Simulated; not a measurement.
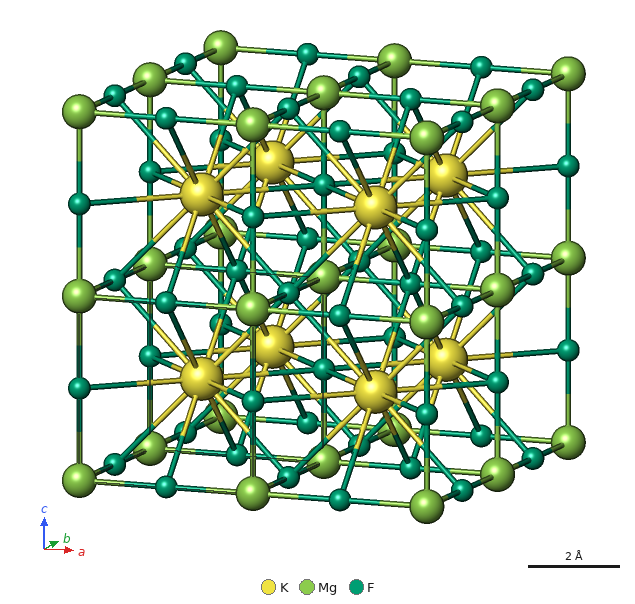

A ball-and-stick picture of a crystal structure, seen slightly off an axis. A 2×2×2 array of cells is drawn; the conventional unit cell has the solid edges. Cell: a = 4.123 Å, b = 4.123 Å, c = 4.123 Å, α = 90.00°, β = 90.00°, γ = 90.00°.

Notes on the structure:

- Chemical formula KMgF3.
- Space group: Pm-3m (No. 221). Lattice: primitive cubic.
- The arrangement is known as cubic perovskite.
- Cell content 1 K, 1 Mg, 3 F; Z = 1.
- The neighbours of K are twelve F in a cuboctahedral arrangement at about 2.9 Å. Each Mg has six F in an octahedral arrangement at about 2.1 Å. The coordination shell of F holds four K and two Mg in a distorted octahedral arrangement (about 2.9 Å to K, 2.1 Å to Mg).
- The bonds build a three-dimensional framework.

It derives from a structure listed in the Materials Project. It was relaxed with DFT PBE, scalar-relativistic, plane waves, PAW under a constraint or pressure on the cell, so some stress remains.

Run time: the run behind this (5 atoms in its input) needed 13 s (wall time) on one thread of Arm Neoverse V1, with a peak memory of 0.33 GiB. The host was shared, so the time is rough. The program was a development build.
